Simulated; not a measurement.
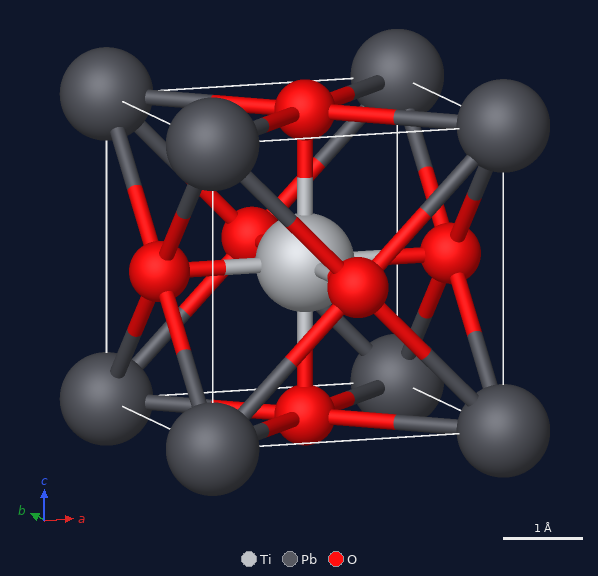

Drawn in the ball-and-stick manner and seen slightly off an axis. The parallelepiped is the conventional unit cell.

A stick is drawn for O–Pb up to 3.23 Å, O–Ti up to 2.50 Å (cut-off distances).

### What is the chemical formula?

TiPbO₃. The cell holds 1 Ti, 1 Pb, 3 O, counting shared atoms by their share.

### Identify the Bravais lattice.

Primitive cubic.

### What is the coordination of Ti?

Each Ti has six O in an octahedral arrangement at about 2.0 Å.

Origin of the cell: a structure listed in the Materials Project. Earlier steps of the study may have refined or changed the cell and positions. It was run through an electronic-structure code as a DFT input.

A run of the PBE single point behind this needed 1.7 s of wall time on one thread of Intel Xeon 6975P-C (Granite Rapids). Shared host; development build.
